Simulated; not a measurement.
**MoSe₂: energy over volume and cell shape**

A grid of calculations on MoSe₂ (P6_3/mmc, No. 194; 6 atoms in the cell), to see where the energy is lowest and how it rises around there.

The COD entry's cell or inner coordinates are ideal or old and differ from later refinements, so a difference from it is no clean test against experiment.

Method: DFT PBE+D3(BJ), scalar-relativistic, plane waves, PAW.

16 further runs of the same task are left out: 16 set aside as unsound or not needed.

**What was measured.**

For the layered 2H phase, a pair-distribution-function refinement of powder at room temperature gives $a = 3.2875$ Å and $c = 12.9255$ Å [6]. Rietveld refinement of commercial platelets gives $a = 3.285 \pm 0.003$ Å, $c = 12.921 \pm 0.003$ Å and a cell volume of $120.8 \pm 0.2$ Å$^3$ [4], in agreement to within about 0.1 %. An earlier experimental $c$ of 12.93 Å is quoted in [5]. Layer spacings read from electron micrographs are coarser: about 0.64 nm in powder [10], 0.65 nm in a nine-layer film on graphite [11] and 6.7 Å in a few-layer film [8], against roughly 6.5 Å from half of $c$. The indirect gap of a bulk crystal at room temperature is $1.137 \pm 0.001$ eV from photoluminescence and $1.16 \pm 0.02$ eV from a Tauc analysis of absorbance, a difference that the source ascribes to a Stokes shift [1]; it is, however, no larger than about one Tauc uncertainty. The direct A transition at K lies at 1.56 eV at 295 K in photoreflectance [3]. Exciton binding and electron–phonon coupling both place this transition below the static single-particle gap at K. Under hydrostatic pressure the A and B transitions rise by $2.3 \pm 0.1$ and $4.0 \pm 0.1$ meV/kbar [5]. Soft-X-ray photoemission at 14 K, with a resolution of roughly 0.1 eV, shows the top valence bands split by 190 meV at H, which the source takes as the spin–orbit splitting, and by 230 meV at K, where interlayer interaction also contributes [7].

Raman shifts of platelets, fitted linearly up to 7 GPa, increase by $1.68 \pm 0.08$ ($E_{1g}$), $1.3 \pm 0.2$ ($E_{2g}^1$) and $2.9 \pm 0.1$ cm$^{-1}$/GPa ($A_{1g}$) [4]. Metallization pressures spread widely. Infrared transmittance of a crystal in KBr gives an extrapolated indirect gap of 0.4 eV at 20.2 GPa and closure near 40 GPa, without a structural transition [2]; resistivity from the same study, in cubic BN, is quoted as showing metallization complete near 40 GPa [10]. Powder becomes metallic at about 26.1 GPa without a pressure medium and 29.4 GPa in helium [10], while an earlier Raman study in NaCl is quoted at about 18 GPa [10]. The criteria differ (gap extrapolation, transport, changes in Raman spectra), as do the stress conditions, and both may contribute to the spread. In core-level photoemission, a powder electrode has Mo $3d_{5/2}$ at 229.1 eV, Mo $3d_{3/2}$ at 232.2 eV and Se $3d_{5/2}$ at 54.6 eV [9]. The resulting Mo–Se $3d_{5/2}$ separation of 174.5 eV, which is free of the energy reference, matches the 174.4 eV of a slightly Se-poor film on sapphire [8]. Muon spin rotation on samples with dilute intrinsic defects finds a local field saturating near 310 mT at low temperature, interpreted as long-range static magnetic order [6]; this is unusual for a compound generally known as non-magnetic, and is no test of a calculation on the defect-free crystal.

Sources

[1] "Raman Scattering with infrared excitation resonant with MoSe$_2$ indirect band gap" (2022, arXiv:2208.02505)
[2] "Pressure induced metallization with absence of structural transition in layered molybdenum diselenide" (2015, doi:10.1038/ncomms8312)
[3] "Photoacoustic and modulated reflectance studies of indirect and direct band gap in van der Waals crystals" (2017, doi:10.1038/s41598-017-15763-1)
[4] "Mn-Intercalated MoSe$_2$ under pressure: electronic structure and vibrational characterization of a dilute magnetic semiconductor" (2019, arXiv:1906.09923)
[5] "Pressure coefficients for direct optical transitions in MoS2, MoSe2, WS2, and WSe2 crystals and semiconductor to metal transitions" (2016, doi:10.1038/srep26663)
[6] "Magnetism in Semiconducting Molybdenum Dichalcogenides" (2017, arXiv:1711.05392)
[7] "k-dependent proximity-induced modulation of spin-orbit interaction in MoSe2 interfaced with amorphous Pb" (2023, arXiv:2310.11317)
[8] "Structural and Electrical Properties of MoTe$_2$ and MoSe$_2$ Grown by Molecular Beam Epitaxy" (2016, arXiv:1603.02656)
[9] "Molybdenum dichalcogenide cathodes for aluminium-ion batteries" (2019, arXiv:1912.10607)
[10] "Pressure-induced metallization in MoSe2 under different pressure conditions" (2019, doi:10.1039/c8ra09441a)
[11] "Molecular beam epitaxial growth of MoSe2 on graphite, CaF2 and graphene" (2014, arXiv:1412.5728)

The values used for the comparison:

A printed reference work, data compilation reports, for a bulk crystal of MoSe2: lattice constant a 3.288 Å.

From “Pressure coefficients for direct optical transitions in MoS2, MoSe2, WS2, and WSe2 crystals and semiconductor to metal transitions”, 2016, pmc:4877596, for a bulk crystal of MoSe2: lattice constant c 12.93 Å.

From “Molecular beam epitaxial growth of MoSe2 on graphite, CaF2 and graphene”, 2014, arxiv:1412.5728, for a bulk crystal of MoSe2 at 300 K: band gap 1.08 eV.

How close the calculation comes is told below.

## Step 1: Starting point

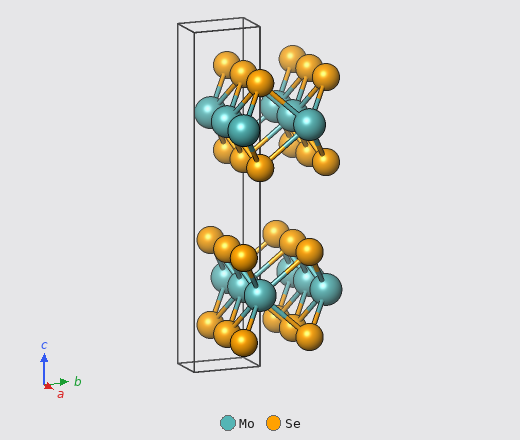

The starting structure, seen slightly off an axis (molybdenum teal, selenium orange). 3×2×1 cells are drawn.

As a file:

```cif
data_structure
_symmetry_space_group_name_H-M 'P6_3/mmc'
_symmetry_Int_Tables_number 194
_cell_length_a 3.2880
_cell_length_b 3.2880
_cell_length_c 12.9000
_cell_angle_alpha 90.000
_cell_angle_beta 90.000
_cell_angle_gamma 120.000
_cell_volume 120.78
loop_
_atom_site_label
_atom_site_type_symbol
_atom_site_symmetry_multiplicity
_atom_site_Wyckoff_symbol
_atom_site_fract_x
_atom_site_fract_y
_atom_site_fract_z
_atom_site_occupancy
Mo1 Mo 2 c 0.33333 0.66667 0.25000 1
Se1 Se 4 f 0.33333 0.66667 0.62500 1
```

The structure comes from the Crystallography Open Database.

## Step 2: A first look at the start

File input.yaml:

```yaml
crystal:
  lattice:
    - [3.2879993385, 0.0, 0.0]
    - [-1.6439996693, 2.8474909548, 0.0]
    - [0.0, 0.0, 12.9]
  atoms:
    - { symbol: Mo, position: [0.3333333333, 0.6666666667, 0.25], spin: 1.0 }
    - { symbol: Mo, position: [0.6666666667, 0.3333333333, 0.75], spin: 1.0 }
    - { symbol: Se, position: [0.3333333333, 0.6666666667, 0.625] }
    - { symbol: Se, position: [0.6666666667, 0.3333333333, 0.125] }
    - { symbol: Se, position: [0.3333333333, 0.6666666667, 0.875] }
    - { symbol: Se, position: [0.6666666667, 0.3333333333, 0.375] }
basis:
  ecutwfc: 420
kpoints:
  mp_grid: { grid: [6, 6, 2] }
hamiltonian:
  xc: pbe
  pseudopotentials: { kind: paw, paw: { folder: soft_1 } }
  dispersion: d3bj
scf:
  occupations: { method: gaussian, width: 0.1 }
  lower_state_search: "off"
output:
  forces: true
  stress: true
  eigenvalues: true
  populations: true
magnetization:
  spin_polarized: true
```

The run is started by

```sh
> dft run input.yaml --threads 2 --pin off --max-ram 4096MiB --backend cpu --events-out ev --progress --plain --runs-dir out
```

The program printed, cut to the lines that bear on the results:

```text
[...]
SCF converged after 15 iterations
Magnetization: 0.0000 μB (46.0000 up, 46.0000 down)
Absolute magnetization: 0.0000 μB (∫|ρ↑−ρ↓|, with the PAW one-centre terms)
Spin contamination: 0.0000 ħ² per cell (⟨S²⟩ above its minimum at these occupations)
Per-site moments (μB) at R_I (Å): [(-2.5507819076997457e-6, 1.0274316620550379), (-2.5507819080348116e-6, 1.0274316620550374), (1.4785347770822178e-6, 1.027431662055038), (1.4785347766539974e-6, 1.0274316620550379), (1.478534776985785e-6, 1.0274316620550374), (1.4785347766983963e-6, [...]
Free energy (F): -31795.148603 eV
[...]
E sigma→0 (E₀):  -31795.148603 eV
Fermi energy:    12.676054 eV
[...]
  atom   4  Se     0.00000000    -0.00000000    -1.10514626
  atom   5  Se     0.00000000     0.00000000     1.10514626
  atom   6  Se     0.00000000    -0.00000000     1.10514626
[...]
--- Stress (GPa, compression-positive) ---
        2.401908      -0.000000       0.000000
       -0.000000       2.401908      -0.000000
        0.000000      -0.000000       7.876622
  P = ⅓ Tr σ = 4.2268 GPa (42.268 kbar)
--- Band table (eV; the first three rows and the last of 28) ---
[...]
--- Löwdin populations: 6 sites ---
  site symbol       q [e]    m [muB]
     0     Mo     13.8097    -0.0000
     1     Mo     13.8097    -0.0000
     2     Se     16.0097     0.0000
     3     Se     16.0097     0.0000
     4     Se     16.0097     0.0000
     5     Se     16.0097     0.0000
  spilling = 0.003717 (of n_electrons = 92.000000)
```

It took 19 s on 2 threads of Arm Neoverse N1, shared host; peak memory 0.48 GiB.

Site by site:

```
atom  Löwdin electrons
 Mo1             13.81
 Mo2             13.81
 Se3             16.01
 Se4             16.01
 Se5             16.01
 Se6             16.01
```

The Löwdin counts miss 0.34 of the 92 electrons, which the atomic orbitals do not span, so they are no charges.

From the probe: pressure 4.2 GPa, largest force 1.11 eV/Å, gap on this mesh 0.89 eV. Stress or forces are large, so a loose relaxation on a coarse mesh comes first.

(Continued in part 2 of 4.)
